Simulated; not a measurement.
System: SiC, space group F-43m (No. 216).

The given structure:
```yaml
crystal:
  lattice:
    - [0.00000, 2.17814, 2.17814]
    - [2.17814, 0.00000, 2.17814]
    - [2.17814, 2.17814, 0.00000]
  atoms:
    - { symbol: Si, position: [0.00000, 0.00000, 0.00000] }
    - { symbol: C, position: [0.75000, 0.75000, 0.75000] }
```

How it was computed, with an electronic-structure code: homogeneous strain of a crystal along one Voigt pattern with engineering shear, fractional coordinates fixed, by plane-wave density functional theory with PAW datasets, free energies less that of the undisturbed cell; scalar-relativistic. Level: r2SCAN, no spin polarisation.

wave cutoff 500 eV; k mesh 10×10×10; occupations Gaussian; smearing width 0.05 eV; k shift (0, 0, 0) (mesh steps); start relaxed; strain pattern (0, 0, 0, 1, 0, 0) (xx yy zz yz xz xy with engineering shear).

The points at strain −0.1125, −0.0375, 0.075 and 0.15 follow from computed ones by symmetry.

What does the calculation give for the energy change and tensile stress summed over the strain pattern against strain? The strain takes the values −0.1500, −0.1125, −0.0750, −0.0375, 0.0000, 0.0187, 0.0375, 0.0562, 0.0750, 0.0937, 0.1125, 0.1312, 0.1500.

The energy rises on both sides of the starting structure, which is therefore the lowest of these points. The energy change is 210 meV/atom at strain −0.1500 and 210 meV/atom at 0.1500; the lowest computed point is at strain 0.0000 (0 meV/atom), in a single well. The tensile stress summed over the strain pattern rises from −43.7 GPa at strain −0.1500 to 43.7 GPa at 0.1500, and changes sign near 0.000. The slope of stress against strain at the start, which at zero pressure is the clamped-ion constant C44, is 284 GPa.

| strain | energy change (meV/atom) | tensile stress summed over the strain pattern (GPa) |
| --- | --- | --- |
| −0.1500 | 210 | −43.7 |
| −0.1125 | 117 | −32.4 |
| −0.0750 | 52 | −21.4 |
| −0.0375 | 13 | −10.7 |
| 0.0000 | 0 | 0.0 |
| 0.0187 | 3 | 5.3 |
| 0.0375 | 13 | 10.7 |
| 0.0562 | 29 | 16.0 |
| 0.0750 | 52 | 21.4 |
| 0.0937 | 81 | 26.9 |
| 0.1125 | 117 | 32.4 |
| 0.1312 | 160 | 38.0 |
| 0.1500 | 210 | 43.7 |

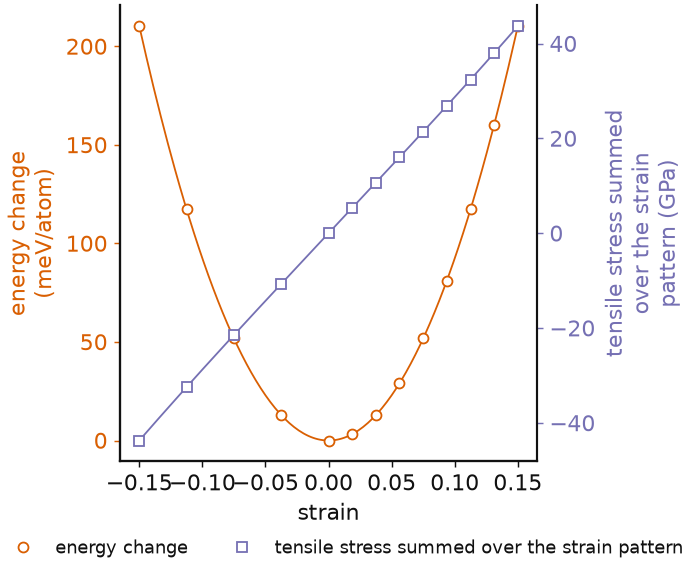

Time and hardware: 9 of the runs behind this (r2SCAN single point; inputs of 2 atoms) took 3.1 to 11 s of wall time each (median 9.1 s), on one thread of Intel Xeon Platinum 8259CL (Skylake/Cascade Lake). Launch command: `dft run input.yaml --threads 1 --pin off --max-ram 2560MiB --backend cpu --events-out ev --progress --plain --runs-dir out`. The hosts were shared with other jobs. The program was a development build.
